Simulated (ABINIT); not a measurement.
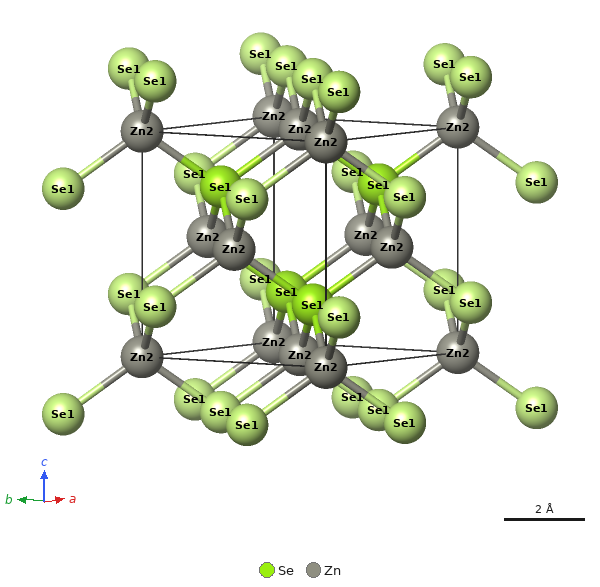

*The structure (ball-and-stick view of the cell 4 times as large as that of the calculation, set on its symmetry axes, seen at an oblique angle; neighbours outside the cell are drawn fainter; atoms are numbered from 1 in the order of the input).*

Near neighbours in the crystal (not all of them lie inside the picture): Se has 4 Zn at 2.45 Å; Zn has 4 Se at 2.45 Å.

## Run report: ZnSe, effective mass calculation (part 1 of 3)

- system: ZnSe (F-43m, 2 atoms in the cell)
- method: Kohn-Sham DFT of a periodic cell, PBE, spin-orbit coupling, JTH PAW PBE v2.0, no spin polarisation (ABINIT 10.8.3)

The structure derives from an entry of the Crystallography Open Database.

## What the program printed
```
.Version 10.8.3 of ABINIT
 DATASET    1 : space group F2 3 (#196); Bravais cF (face-center cubic)
================================================================================
 Values of the parameters that define the memory need for DATASET  1.
     intxc =       0    ionmov =       0      iscf =      17    lmnmax =      18
     lnmax =       6     mgfft =      30  mpssoang =       3    mqgrid =    3001
     natom =       2  nloc_mem =       2    nspden =       1   nspinor =       2
    nsppol =       1      nsym =      12    n1xccc =       1    ntypat =       2
    occopt =       1   xclevel =       2
       mpw =         960          nfft =       27000          nkpt =          25
 PAW method is used; the additional fine FFT grid is defined by:
   mgfftf=        40    nfftf =     64000
================================================================================
================================================================================

 DATASET    2 : space group F2 3 (#196); Bravais cF (face-center cubic)
================================================================================
 Values of the parameters that define the memory need for DATASET  2.
     intxc =       0    ionmov =       0      iscf =      -2    lmnmax =      18
     lnmax =       6     mgfft =      30  mpssoang =       3    mqgrid =    3001
     natom =       2  nloc_mem =       2    nspden =       1   nspinor =       2
    nsppol =       1      nsym =      12    n1xccc =       1    ntypat =       2
    occopt =       1   xclevel =       2
       mpw =         941          nfft =       27000          nkpt =           1
 PAW method is used; the additional fine FFT grid is defined by:
   mgfftf=        40    nfftf =     64000
================================================================================
================================================================================

 DATASET    3 : space group F2 3 (#196); Bravais cF (face-center cubic)
================================================================================
 Values of the parameters that define the memory need for DATASET  3 (RF).
     intxc =       0      iscf =      -3    lmnmax =      18     lnmax =       6
     mgfft =      30  mpssoang =       3    mqgrid =    3001     natom =       2
  nloc_mem =       2    nspden =       1   nspinor =       2    nsppol =       1
      nsym =      12    n1xccc =       1    ntypat =       2    occopt =       1
   xclevel =       2
      nfft =       27000          nkpt =           1
================================================================================
================================================================================

--------------------------------------------------------------------------------
------------- Echo of variables that govern the present computation ------------
--------------------------------------------------------------------------------
 -outvars: echo values of preprocessed input variables --------
            acell      7.5732633804E+00  7.5732633804E+00  7.5732633804E+00 Bohr
              amu      7.89600000E+01  6.53900000E+01
           diemac      6.00000000E+00
             ecut      1.60000000E+01 Hartree
           getden1          0
           getden2          1
           getden3          1
           getwfk1          0
           getwfk2          0
           getwfk3          2
             iscf1         17
             iscf2         -2
             iscf3         -3
              ixc          11
           jdtset        1    2    3
           kptopt1          4
           kptopt2          0
           kptopt3          0
         kptrlatt        6    0    0      0    6    0      0    0    6
          kptrlen1     4.54395803E+01
          kptrlen2     3.00000000E+01
          kptrlen3     3.00000000E+01
            natom           2
            nband1         18
            nband2         24
            nband3         24
           nbdbuf1          0
           nbdbuf2          2
           nbdbuf3          2
           ndtset           3
            ngfft          30      30      30
          ngfftdg          40      40      40
             nkpt1         25
             nkpt2          1
             nkpt3          1
             nqpt1          0
             nqpt2          0
             nqpt3          1
          nspinor           2
            nstep1         80
            nstep2        200
            nstep3        200
             nsym          12
           ntypat           2
        optdriver1          0
        optdriver2          0
        optdriver3          1
        pawcpxocc           2
        pawecutdg      3.20000000E+01 Hartree
        pawspnorb           1
         pawxcdev           0
           prtden1          1
           prtden2          1
           prtden3          0
        prtebands           0
           prteig           0
            prtwf1          0
            prtwf2          1
            prtwf3          0
           rfelfd1          0
           rfelfd2          0
           rfelfd3          2
            rprim      0.0000000000E+00  7.0710678120E-01  7.0710678120E-01
                       7.0710678120E-01  0.0000000000E+00  7.0710678120E-01
                       7.0710678120E-01  7.0710678120E-01  0.0000000000E+00
           shiftk1     0.00000000E+00  0.00000000E+00  0.00000000E+00
           shiftk2     5.00000000E-01  5.00000000E-01  5.00000000E-01
           shiftk3     5.00000000E-01  5.00000000E-01  5.00000000E-01
          spgroup         196
           tolvrs1     1.00000000E-11
           tolvrs2     0.00000000E+00
           tolvrs3     0.00000000E+00
           tolwfr1     0.00000000E+00
           tolwfr2     1.00000000E-20
           tolwfr3     1.00000000E-20
            typat      1  2
           useylm           1
           xangst      4.2506999972E+00  4.2506999972E+00  4.2506999972E+00
                       0.0000000000E+00  0.0000000000E+00  0.0000000000E+00
            xcart      8.0326588381E+00  8.0326588381E+00  8.0326588381E+00
                       0.0000000000E+00  0.0000000000E+00  0.0000000000E+00
             xred      7.5000000000E-01  7.5000000000E-01  7.5000000000E-01
                       0.0000000000E+00  0.0000000000E+00  0.0000000000E+00
            znucl       34.00000   30.00000

================================================================================

 chkinp: Checking input parameters for consistency, jdtset=   1.

 chkinp: Checking input parameters for consistency, jdtset=   2.

 chkinp: Checking input parameters for consistency, jdtset=   3.

================================================================================
== DATASET  1 ==================================================================

--- !DatasetInfo
iteration_state: {dtset: 1, }
dimensions: {natom: 2, nkpt: 25, mband: 18, nsppol: 1, nspinor: 2, nspden: 1, mpw: 960, }
cutoff_energies: {ecut:  16.0, pawecutdg:  32.0, }
electrons: {nelect:   1.80000000E+01, charge:   0.00000000E+00, occopt:   1.00000000E+00, tsmear:   1.00000000E-02, }
meta: {optdriver: 0, ionmov: 0, optcell: 0, iscf: 17, paral_kgb: 0, }
...

 Exchange-correlation functional for the present dataset will be:
  GGA: Perdew-Burke-Ernzerhof functional - ixc=11
  J.P.Perdew, K.Burke, M.Ernzerhof, PRL 77, 3865 (1996)

 Real(R)+Recip(G) space primitive vectors, cartesian coordinates (Bohr,Bohr^-1):
 R(1)=  0.0000000  5.3551059  5.3551059  G(1)= -0.0933688  0.0933688  0.0933688
 R(2)=  5.3551059  0.0000000  5.3551059  G(2)=  0.0933688 -0.0933688  0.0933688
 R(3)=  5.3551059  5.3551059  0.0000000  G(3)=  0.0933688  0.0933688 -0.0933688
 Unit cell volume ucvol=  3.0713845E+02 bohr^3
 Angles (23,13,12)=  6.00000000E+01  6.00000000E+01  6.00000000E+01 degrees

 Coarse grid specifications (used for wave-functions):

 getcut: wavevector=  0.0000  0.0000  0.0000  ngfft=  30  30  30
         ecut(hartree)=     16.000   => boxcut(ratio)=   2.20239

 getcut : COMMENT -
  Note that boxcut > 2.2 ; recall that boxcut=Gcut(box)/Gcut(sphere) = 2
  is sufficient for exact treatment of convolution.
  Such a large boxcut is a waste : you could raise ecut
  e.g. ecut=   19.402164 Hartrees makes boxcut=2

 Fine grid specifications (used for densities):

 getcut: wavevector=  0.0000  0.0000  0.0000  ngfft=  40  40  40
         ecut(hartree)=     32.000   => boxcut(ratio)=   2.07413

--- Pseudopotential description ------------------------------------------------
- pspini: atom type   1  psp file is ./Se.GGA_PBE-JTH.xml
 Pseudopotential format is: paw10
 basis_size (lnmax)=  4 (lmn_size=  8), orbitals=   0   0   1   1
 Spheres core radius: rc_sph= 2.21132333
 Shapefunction is BESSEL type: shapef(r,l)=aa(1,l)*jl(q(1,l)*r)+aa(2,l)*jl(q(2,l)*r)
 Radius for shape functions =  2.00656599
 Compensation charge density is not taken into account in XC energy/potential

- pspini: atom type   2  psp file is ./Zn.GGA_PBE-JTH.xml
 Pseudopotential format is: paw10
 basis_size (lnmax)=  6 (lmn_size= 18), orbitals=   0   0   1   1   2   2
 Spheres core radius: rc_sph= 2.30769763
 Shapefunction is SIN type: shapef(r)=[sin(pi*r/rshp)/(pi*r/rshp)]**2
 Radius for shape functions =  1.80965103
 Compensation charge density is not taken into account in XC energy/potential

   7.09926356E+02                                ecore*ucvol(ha*bohr**3)
--------------------------------------------------------------------------------

================================================================================

--- !BeginCycle
iteration_state: {dtset: 1, }
solver: {iscf: 17, nstep: 80, nline: 4, wfoptalg: 10, }
tolerances: {tolvrs: 1.00E-11, }
...

     iter   Etot(hartree)      deltaE(h)  residm     nres2
 ETOT  1  -73.748605717773    -7.375E+01 1.980E+00 1.833E+00
 ETOT  2  -73.940911469382    -1.923E-01 2.601E-01 3.771E-01
 ETOT  3  -73.940482920674     4.285E-04 4.884E-03 1.099E-01
 ETOT  4  -73.940333740557     1.492E-04 4.400E-03 5.855E-02
 ETOT  5  -73.940882521643    -5.488E-04 8.989E-03 4.783E-02
 ETOT  6  -73.941113079796    -2.306E-04 8.487E-04 3.649E-02
 ETOT  7  -73.941149631459    -3.655E-05 5.826E-04 4.380E-02
 ETOT  8  -73.942593877263    -1.444E-03 3.829E-04 3.093E-01
 ETOT  9  -73.944547899154    -1.954E-03 1.654E-04 6.369E-01
 ETOT 10  -73.940598857334     3.949E-03 1.263E-03 1.044E-02
 ETOT 11  -73.940947681557    -3.488E-04 1.081E-04 1.207E-02
 ETOT 12  -73.941172392902    -2.247E-04 1.070E-04 4.945E-02
 ETOT 13  -73.940947312885     2.251E-04 1.669E-05 1.148E-02
 ETOT 14  -73.940863729373     8.358E-05 4.044E-05 3.030E-04
 ETOT 15  -73.940872557889    -8.829E-06 1.412E-05 5.472E-05
 ETOT 16  -73.940872675243    -1.174E-07 2.777E-06 3.045E-05
 ETOT 17  -73.940872939202    -2.640E-07 2.693E-06 4.462E-05
 ETOT 18  -73.940872866999     7.220E-08 1.543E-07 3.983E-05
 ETOT 19  -73.940873251827    -3.848E-07 6.155E-07 8.262E-05
 ETOT 20  -73.940873150295     1.015E-07 1.523E-07 5.627E-05
 ETOT 21  -73.940872650302     5.000E-07 4.102E-07 1.132E-05
 ETOT 22  -73.940872766438    -1.161E-07 1.195E-07 2.505E-06
 ETOT 23  -73.940872769091    -2.653E-09 2.227E-08 1.288E-06
 ETOT 24  -73.940872766492     2.599E-09 1.307E-08 7.768E-07
 ETOT 25  -73.940872762366     4.126E-09 9.406E-10 7.835E-08
 ETOT 26  -73.940872762218     1.481E-10 2.367E-09 6.216E-08
 ETOT 27  -73.940872762053     1.650E-10 4.416E-10 7.041E-09
 ETOT 28  -73.940872762033     2.044E-11 9.602E-10 1.363E-09
 ETOT 29  -73.940872762033    -3.979E-13 9.269E-12 1.165E-10
 ETOT 30  -73.940872762037    -4.036E-12 3.390E-11 1.893E-10
 ETOT 31  -73.940872762035     1.762E-12 3.553E-12 1.125E-11
 ETOT 32  -73.940872762035    -2.842E-13 3.593E-12 7.583E-13

 At SCF step   32       nres2   =  7.58E-13 < tolvrs=  1.00E-11 =>converged.

 Cartesian components of stress tensor (hartree/bohr^3)
  sigma(1 1)= -6.30534869E-05  sigma(3 2)=  0.00000000E+00
  sigma(2 2)= -6.30534869E-05  sigma(3 1)=  0.00000000E+00
  sigma(3 3)= -6.30534869E-05  sigma(2 1)=  0.00000000E+00

--- !ResultsGS
iteration_state: {dtset: 1, }
comment   : Summary of ground state results
lattice_vectors:
- [  0.0000000,   5.3551059,   5.3551059, ]
- [  5.3551059,   0.0000000,   5.3551059, ]
- [  5.3551059,   5.3551059,   0.0000000, ]
lattice_lengths: [   7.57326,    7.57326,    7.57326, ]
lattice_angles: [ 60.000,  60.000,  60.000, ] # degrees, (23, 13, 12)
lattice_volume:   3.0713845E+02
convergence: {deltae: -2.842E-13, res2:  7.583E-13, residm:  3.593E-12, diffor: null, }
etotal    :  -7.39408728E+01
entropy   :   0.00000000E+00
fermie    :   9.97518559E-02
cartesian_stress_tensor: # hartree/bohr^3
- [ -6.30534869E-05,   0.00000000E+00,   0.00000000E+00, ]
- [  0.00000000E+00,  -6.30534869E-05,   0.00000000E+00, ]
- [  0.00000000E+00,   0.00000000E+00,  -6.30534869E-05, ]
pressure_GPa:   1.8551E+00
xred      :
- [  7.5000E-01,   7.5000E-01,   7.5000E-01, Se]
- [  0.0000E+00,   0.0000E+00,   0.0000E+00, Zn]
cartesian_forces: # hartree/bohr
- [ -0.00000000E+00,  -0.00000000E+00,  -0.00000000E+00, ]
- [ -0.00000000E+00,  -0.00000000E+00,  -0.00000000E+00, ]
force_length_stats: {min:   0.00000000E+00, max:   0.00000000E+00, mean:   0.00000000E+00, }
...

 Integrated electronic density in atomic spheres:
```

Time and hardware: the ABINIT run behind this (2 atoms in its input) took 5.6 min (wall time) on one thread of Intel Xeon at 2.5 GHz (Skylake/Cascade Lake). Command: `abinit run.abi > log 2>&1`. The host was shared, so the time is rough.
